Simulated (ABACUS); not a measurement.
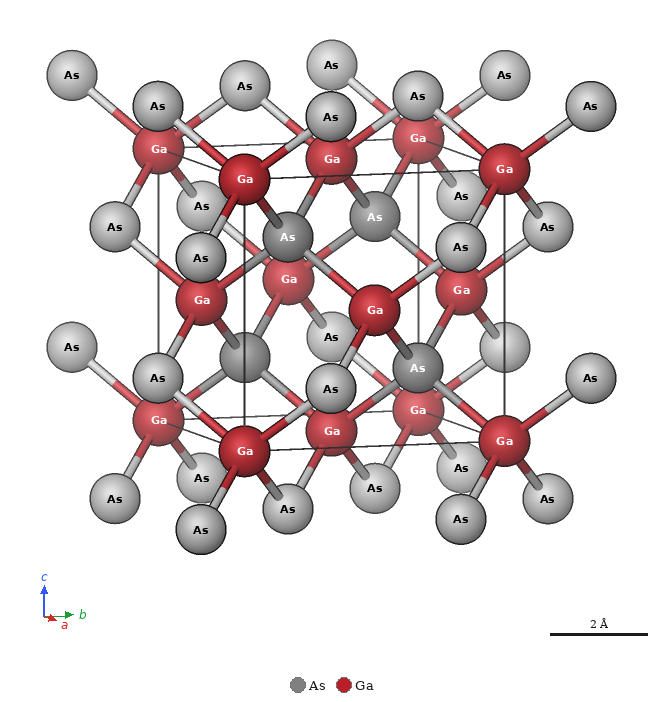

The structure as given in the input (ball-and-stick view of the cell 4 times as large as that of the calculation, set on its symmetry axes, seen slightly off an axis; neighbours outside the cell are drawn fainter). Near neighbours in the crystal (not all of them lie inside the picture): As has 4 Ga at 2.45 Å; Ga has 4 As at 2.45 Å.

Electronic-structure run of GaAs (part 1 of 2)

The run: band-structure run of GaAs (2 atoms in the cell). Method and program: Kohn-Sham DFT of a periodic cell, LDA-PW92, GBRV ultrasoft 1.5 LDA, no spin polarisation (ABACUS 3.10.1).

The structure derives from an entry of the Crystallography Open Database.

Output
```
ABACUS v3.10.1

               Atomic-orbital Based Ab-initio Computation at UStc

 ------------------------------------------------------------------------------------

 READING GENERAL INFORMATION
                           global_out_dir = OUT.GaAs/
                           global_in_card = INPUT
                               pseudo_dir = ./
                              orbital_dir =
                                    DSIZE = 4
                                    GSIZE = 1

 READING UNITCELL INFORMATION
                                    ntype = 2
                  lattice constant (Bohr) = 7.55469
              lattice constant (Angstrom) = 3.99777

 READING ATOM TYPE 1
                               atom label = As
                      L=0, number of zeta = 1
                      L=1, number of zeta = 1
                      L=2, number of zeta = 1
             number of atom for this type = 1

 READING ATOM TYPE 2
                               atom label = Ga
                      L=0, number of zeta = 1
                      L=1, number of zeta = 1
                      L=2, number of zeta = 1
             number of atom for this type = 1

                        TOTAL ATOM NUMBER = 2
CARTESIAN COORDINATES ( UNIT =       7.554689670000 Bohr ).
    atom                   x                   y                   z     mag                  vx                  vy                  vz
tauc_As1            1.0606601718        1.0606601718        1.0606601718  0.0000        0.0000000000        0.0000000000        0.0000000000
tauc_Ga1            0.0000000000        0.0000000000        0.0000000000  0.0000        0.0000000000        0.0000000000        0.0000000000

                          Volume (Bohr^3) = 304.884
                             Volume (A^3) = 45.1791

 Lattice vectors: (Cartesian coordinate: in unit of a_0)
                   +0           +0.707107           +0.707107
            +0.707107                  +0           +0.707107
            +0.707107           +0.707107                  +0
 Reciprocal vectors: (Cartesian coordinate: in unit of 2 pi/a_0)
            -0.707107           +0.707107           +0.707107
            +0.707107           -0.707107           +0.707107
            +0.707107           +0.707107           -0.707107
 The esolver type has been set to : ksdft_pw

                PAO radial cut off (Bohr) = 10

 Read in pseudopotential file is as_lda_v1.uspp.F.UPF
                     pseudopotential type = US
          exchange-correlation functional = PZ
                 nonlocal core correction = 1
                        valence electrons = 5
                                     lmax = 2
                           number of zeta = 2
                     number of projectors = 6
                           L of projector = 0
                           L of projector = 0
                           L of projector = 1
                           L of projector = 1
                           L of projector = 2
                           L of projector = 2
 XC functional updated to : LDA_X+LDA_C_PW
          exchange-correlation functional = LDA_X+LDA_C_PW
                PAO radial cut off (Bohr) = 10

 Read in pseudopotential file is ga_lda_v1.4.uspp.F.UPF
                     pseudopotential type = US
          exchange-correlation functional = PZ
                 nonlocal core correction = 1
                        valence electrons = 19
                                     lmax = 2
                           number of zeta = 4
                     number of projectors = 6
                           L of projector = 0
                           L of projector = 0
                           L of projector = 1
                           L of projector = 1
                           L of projector = 2
                           L of projector = 2
 XC functional updated to : LDA_X+LDA_C_PW
          exchange-correlation functional = LDA_X+LDA_C_PW
     initial pseudo atomic orbital number = 16

 SETUP THE ELECTRONS NUMBER
            electron number of element As = 5
      total electron number of element As = 5
            electron number of element Ga = 19
      total electron number of element Ga = 19
            AUTOSET number of electrons:  = 24
                           occupied bands = 12
                                   NBANDS = 22
                                   NLOCAL = 18

%%%%%%%%%%%%%%%%%%%%%%%%%%%%%%%%%%%%%%%%%%%%%%%%%%%%%%%%%%%%%%%%%%%%%%%%%%%%%%%%%%%%%%%%%%%%%%%%%%%%%%%%%%
 Warning: the number of valence electrons in pseudopotential > 3 for Ga: [Ar] 3d10 4s2 4p1
 Pseudopotentials with additional electrons can yield (more) accurate outcomes, but may be less efficient.
 If you're confident that your chosen pseudopotential is appropriate, you can safely ignore this warning.
%%%%%%%%%%%%%%%%%%%%%%%%%%%%%%%%%%%%%%%%%%%%%%%%%%%%%%%%%%%%%%%%%%%%%%%%%%%%%%%%%%%%%%%%%%%%%%%%%%%%%%%%%%

 SETUP THE PLANE WAVE BASIS
 energy cutoff for charge/potential (unit:Ry) = 160
            fft grid for charge/potential = [ 32, 32, 32 ]
                        fft grid division = [ 1, 1, 1 ]
        big fft grid for charge/potential = [ 45, 45, 45 ]
                                     nbxx = 91125
                                     nrxx = 32768

 SETUP PLANE WAVES FOR CHARGE/POTENTIAL
                    number of plane waves = 10417
                         number of sticks = 637

 PARALLEL PW FOR CHARGE/POTENTIAL
     PROC   COLUMNS(POT)             PW
        1            637          10417
 --------------- sum -------------------
        1            637          10417
                            number of |g| = 156
                                  max |g| = 230
                                  min |g| = 0

 energy cutoff for dense charge/potential (unit:Ry) = 320
      fft grid for dense charge/potential = [ 45, 45, 45 ]
                                     nrxx = 91125

 SETUP PLANE WAVES FOR dense CHARGE/POTENTIAL
                    number of plane waves = 29603
                         number of sticks = 1261

 PARALLEL PW FOR dense CHARGE/POTENTIAL
     PROC   COLUMNS(POT)             PW
        1           1261          29603
 --------------- sum -------------------
        1           1261          29603
                            number of |g| = 311
                                  max |g| = 461.5
                                  min |g| = 0

----------- Double Check Mixing Parameters Begin ------------
mixing_type: broyden
mixing_beta: 0.7
mixing_gg0: 1
mixing_gg0_min: 0.1
mixing_ndim: 8
----------- Double Check Mixing Parameters End ------------

 LATTICE VECTORS: (CARTESIAN COORDINATE: IN UNIT OF A0)
                   +0           +0.707107           +0.707107
            +0.707107                  +0           +0.707107
            +0.707107           +0.707107                  +0
                       right hand lattice = 1
                                   NORM_A = 1
                                   NORM_B = 1
                                   NORM_C = 1
                           ALPHA (DEGREE) = 60
                           BETA  (DEGREE) = 60
                           GAMMA (DEGREE) = 60

 The lattice vectors have been changed (STRU_SIMPLE.cif)

(for optimal symmetric configuration:)
                             BRAVAIS TYPE = 3
                     BRAVAIS LATTICE NAME = 03. Cubic F (face-centered)
                                    ibrav = 3
                                    IBRAV = 3
                                  BRAVAIS = FACE CENTERED CUBIC
                       LATTICE CONSTANT A = 1.41421
Original cell was already a primitive cell.
                        ROTATION MATRICES = 48
              PURE POINT GROUP OPERATIONS = 24
                   SPACE GROUP OPERATIONS = 24
                                       C2 = 3
                                       C3 = 8
                                       C4 = 0
                                       C6 = 0
                                       S1 = 6
                                       S3 = 0
                                       S4 = 6
                                       S6 = 0
                              POINT GROUP = T_d
                                       C2 = 3
                                       C3 = 8
                                       C4 = 0
                                       C6 = 0
                                       S1 = 6
                                       S3 = 0
                                       S4 = 6
                                       S6 = 0
               POINT GROUP IN SPACE GROUP = T_d

 SETUP K-POINTS
                                    nspin = 1
                   Input type of k points = Monkhorst-Pack(Gamma)
                                   nkstot = 216
                       right hand lattice = 1
(for reciprocal lattice: )
                             BRAVAIS TYPE = 2
                     BRAVAIS LATTICE NAME = 02. Cubic I (body-centered)
                                    ibrav = 2
                       right hand lattice = 1
(for k-lattice: )
                             BRAVAIS TYPE = 2
                     BRAVAIS LATTICE NAME = 02. Cubic I (body-centered)
                                    ibrav = 2
                       right hand lattice = 1
                        ROTATION MATRICES = 48
                               nkstot_ibz = 16
K-POINTS REDUCTION ACCORDING TO SYMMETRY
     IBZ    DIRECT_X    DIRECT_Y    DIRECT_Z  WEIGHT  ibz2bz
       1  0.00000000  0.00000000  0.00000000  0.0046       0
       2  0.16666667  0.16666667  0.16666667  0.0370       1
       3  0.33333333  0.33333333  0.33333333  0.0370       2
       4  0.50000000  0.50000000  0.50000000  0.0185       3
       5  0.16666667  0.16666667  0.00000000  0.0278       7
       6  0.33333333  0.33333333  0.16666667  0.1111       8
       7  0.50000000  0.50000000  0.33333333  0.1111       9
       8  0.50000000  0.33333333  0.33333333  0.1111      10
       9  0.33333333  0.16666667  0.16666667  0.0556      11
      10  0.33333333  0.33333333  0.00000000  0.0278      14
      11  0.50000000  0.50000000  0.16666667  0.1111      15
      12 -0.33333333  0.33333333  0.33333333  0.0556      16
      13  0.50000000  0.50000000  0.00000000  0.0139      21
      14  0.50000000  0.33333333  0.16666667  0.1111      51
      15  0.50000000  0.33333333 -0.33333333  0.1111      52
      16  0.50000000  0.33333333 -0.16666667  0.0556      58

                               nkstot now = 16
[... K-POINTS DIRECT COORDINATES: 16 rows ...]

           k-point number in this process = 4
       minimum distributed K point number = 4
[... stars of the k points ...]

[... K-POINTS CARTESIAN COORDINATES: 4 rows ...]

[... K-POINTS DIRECT COORDINATES: 4 rows ...]

 SETUP PLANE WAVES FOR WAVE FUNCTIONS
     energy cutoff for wavefunc (unit:Ry) = 40
              fft grid for wave functions = [ 32, 32, 32 ]
                    number of plane waves = 1639
                         number of sticks = 187

 PARALLEL PW FOR WAVE FUNCTIONS
     PROC   COLUMNS(POT)             PW
        1            187           1639
 --------------- sum -------------------
        1            187           1639

 SETUP NONLOCAL PSEUDOPOTENTIALS IN PLANE WAVE BASIS
 As non-local projectors:
 projector 1 L=0
 projector 2 L=0
 projector 3 L=1
 projector 4 L=1
 projector 5 L=2
 projector 6 L=2
 Ga non-local projectors:
 projector 1 L=0
 projector 2 L=0
 projector 3 L=1
 projector 4 L=1
 projector 5 L=2
 projector 6 L=2
      TOTAL NUMBER OF NONLOCAL PROJECTORS = 36

 Init Non-Local PseudoPotential table :
 Init Non-Local-Pseudopotential done.

                                     npwx = 1315

 Make real space PAO into reciprocal space.
       max mesh points in Pseudopotential = 697
     dq(describe PAO in reciprocal space) = 0.01
                                    max q = 763

 number of pseudo atomic orbitals for As is 2
WARNING: norm of atomic wavefunction # 2 of atomic type As is 0.999965, renormalized

 number of pseudo atomic orbitals for Ga is 4
WARNING: norm of atomic wavefunction # 4 of atomic type Ga is 0.999973, renormalized

 -------------------------------------------
 SELF-CONSISTENT
 -------------------------------------------
                                 init_chg = atomic

 PW ALGORITHM --------------- ION=   1  ELEC=   1--------------------------------

 Density error is 7.1753581313
                          Error Threshold = 0.01
----------------------------------------------------------
     Energy           Rydberg                 eV
----------------------------------------------------------
 E_KohnSham     -450.4002870668      -6128.0102849442
 E_Harris       -522.8491870214      -7113.7281381587
 E_Fermi        0.6667887185         9.0721259337
----------------------------------------------------------

 PW ALGORITHM --------------- ION=   1  ELEC=   2--------------------------------

 Density error is 5.23075681859
                          Error Threshold = 0.01
----------------------------------------------------------
     Energy           Rydberg                 eV
----------------------------------------------------------
 E_KohnSham     -454.3514610171      -6181.7687644580
 E_Harris       -401.8739392595      -5467.7754516351
 E_Fermi        0.4699351289         6.3937954437
----------------------------------------------------------
```

Command: `OMP_NUM_THREADS=1 mpirun -np 4 abacus > log`.
